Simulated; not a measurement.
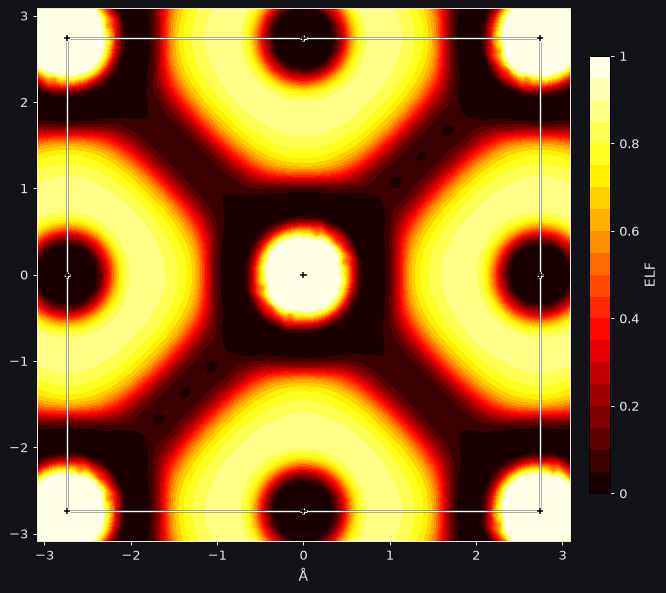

The electron localisation function on a plane through atoms (crosses mark nuclei in the plane).

Computed with DFT, PBE, plane waves, PAW.

Candidates:
A. Si, a = 3.85 Å, b = 3.85 Å, c = 5.49 Å, α = 90.00°, β = 90.00°, γ = 90.00°. Space group I4₁/amd; a cell that goes back to a database of computed crystals (as listed there, or changed since), not necessarily the ambient phase; started from the database structure prototype, which need not be the ambient phase; changed on purpose from its base cell (uniaxial y strain +0.8%).
B. HgSe, a = 6.26 Å, b = 6.26 Å, c = 6.26 Å, α = 90.00°, β = 90.00°, γ = 90.00°. Space group F-43m; started from the zincblende prototype, which need not be the ambient phase.
C. LiBr, a = 5.48 Å, b = 5.48 Å, c = 5.48 Å, α = 90.00°, β = 90.00°, γ = 90.00°. Space group Fm-3m; started from the measured structure prototype, which need not be the ambient phase.

### Which system is this?

Candidate C: LiBr on the (010) plane of the conventional cell, which holds Li and Br. Li–Br (2.74 Å): the ELF is about 0.75 at the midpoint (an ionic contact with no shared pair).

Wall times with 2 atoms in the input: PBE single point (2 runs), 0.43 to 0.49 s each; PBE relaxation, 8.3 s. They ran on 4 threads of various Arm Neoverse and Intel Xeon processors. The times give a sense of scale, and aren't a controlled comparison. The hosts were shared with other jobs. The program was a development build.
